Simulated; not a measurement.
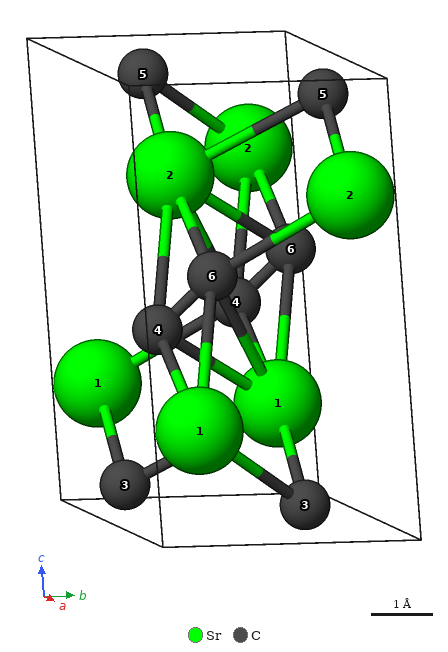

This is solid SrC₂ (set up in C2/c). The picture is a ball-and-stick view of the conventional cell (2 times the calculation's cell), seen slightly off an axis. Lengths and directions refer to the drawn axes.

Method: DFT PBEsol, scalar-relativistic, plane waves, PAW. Set-up: plane-wave cutoff 420 eV; k-point mesh 8 × 8 × 4; occupations gaussian; smearing width 0.02 eV; no spin polarisation.

The variant: The crystal is put under a hydrostatic pressure of 25 GPa. Cell and atoms are relaxed at that pressure.

Input file:
```yaml
crystal:
  lattice:
    - [3.2330197915, -1.9428276555, 0.1588628578]
    - [3.2330197915, 1.9428276555, 0.1588628578]
    - [-1.7506003928, 0.0, 6.7625076056]
  atoms:
    - { symbol: Sr, position: [0.8504931952, 0.1495068048, 0.25] }
    - { symbol: Sr, position: [0.1495068048, 0.8504931952, 0.75] }
    - { symbol: C, position: [0.1574301439, 0.4368547373, 0.0539712757] }
    - { symbol: C, position: [0.5631452627, 0.8425698561, 0.4460287243] }
    - { symbol: C, position: [0.8425698561, 0.5631452627, 0.9460287243] }
    - { symbol: C, position: [0.4368547373, 0.1574301439, 0.5539712757] }
basis:
  ecutwfc: 420
kpoints:
  mp_grid: { grid: [8, 8, 4] }
hamiltonian:
  xc: pbesol
scf:
  occupations: { method: gaussian, width: 0.02 }
output:
  forces: true
  stress: true
  eigenvalues: true
relax:
  adjacent_minimum: "off"
  f_tol: 0.008
  max_steps: 50
  cell: { stress_tol: 0.08, p_target: 25.0 }
```

Command:
```bash
dft run input.yaml --threads 1 --pin off --max-ram 2560MiB --backend cpu --events-out ev --progress --plain --runs-dir out
```

Predict the response.

Answer. It costs 333 meV per atom. The pressure goes from 0.0 to 25.0 GPa. The gap on the k-mesh goes from 2.03 to 0.74 eV. The drawn cell changes as follows: a 6.955 → 6.706 Å (−3.6 %), b 4.368 → 3.527 Å (−19.2 %), c 7.727 → 6.885 Å (−10.9 %), β 107.5° → 96.1°; the volume changes by −27.6 %. The largest moves relative to the cell, 0.24 Å, are those of Sr1 and Sr2. Sr1 goes along −b. By element the largest moves are Sr 0.24 Å, C 0.22 Å. Some distances before and after: C–Sr 3.310 → 2.724 Å, C–Sr 2.921 → 2.519 Å, C–Sr 2.758 → 2.580 Å, C–Sr 2.730 → 2.588 Å. The space group stays C2/c (No. 15).

The changed structure in the same view:

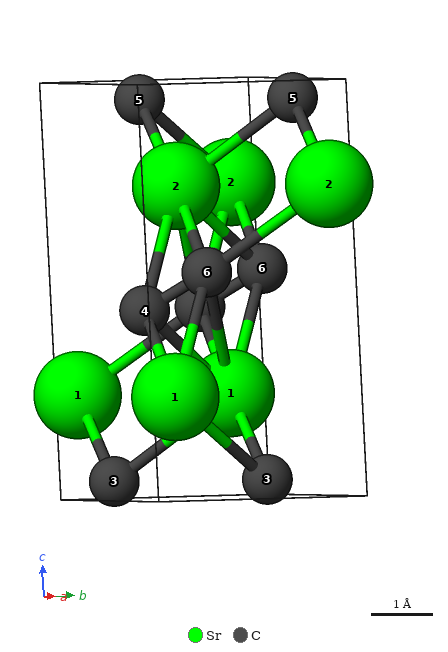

Run times: of two of the runs behind this (inputs of 6 atoms), the shorter needed 86 s of wall time and the longer 2 min, on one thread of Arm Neoverse V1 or Intel Xeon Platinum 8259CL (Skylake/Cascade Lake). For example: PBEsol cell relaxation, 86 s. The hosts were shared, and the program was a development build.
